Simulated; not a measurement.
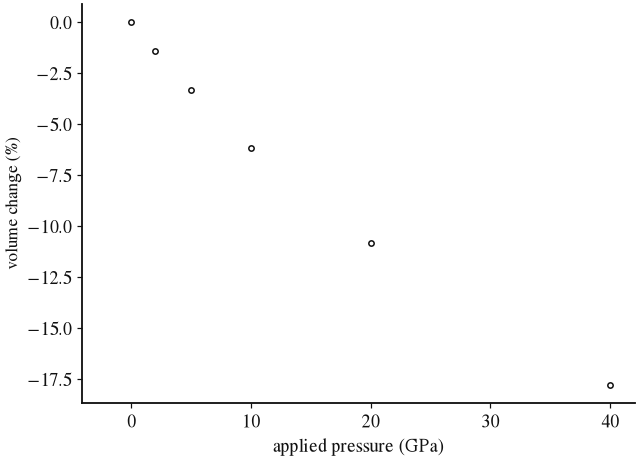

The picture above shows the volume change against applied pressure for TaAl₃, space group I4/mmm (No. 139).

The given structure:
```cif
data_structure
_symmetry_space_group_name_H-M 'P 1'
_symmetry_Int_Tables_number 1
_cell_length_a 5.0405
_cell_length_b 5.0405
_cell_length_c 5.0405
_cell_angle_alpha 135.352
_cell_angle_beta 135.352
_cell_angle_gamma 64.984
_cell_volume 62.34
loop_
_atom_site_label
_atom_site_type_symbol
_atom_site_fract_x
_atom_site_fract_y
_atom_site_fract_z
_atom_site_occupancy
Ta1 Ta 0.50000 0.50000 0.00000 1
Al1 Al 0.00000 0.00000 0.00000 1
Al2 Al 0.75000 0.25000 0.50000 1
Al3 Al 0.25000 0.75000 0.50000 1
```

How it was computed, with an electronic-structure code: volume, enthalpy and cell of a crystal along a series of hydrostatic pressures at zero temperature, keeping its symmetry; changes are against the given cell; the k mesh follows the cell and the gap; plane waves with PAW datasets, Γ-centred k mesh. Level: PBEsol, no spin polarisation.

```csv
setting,value
wave cutoff,420 eV
occupations,Gaussian
k mesh at zero pressure,16×16×16
smearing width at zero pressure,0.1 eV
```

The point at applied pressure −2 GPa is left out of the plot. What does the calculation give there?

```json
{"applied pressure (GPa)": "-2", "volume change (%)": "1.48"}
```

Time and hardware: 7 timed runs behind this (inputs of 4 atoms) took 31 to 95 s of wall time each (median 35 s), on one thread of Arm Neoverse V1 or Intel Xeon 6975P-C (Granite Rapids). Among them: PBEsol cell relaxation, 95 s. Launch command: `dft run input.yaml --threads 1 --pin off --max-ram 2560MiB --backend cpu --events-out ev --progress --plain --runs-dir out`. The hosts were shared, so the times are rough. The program was a development build.
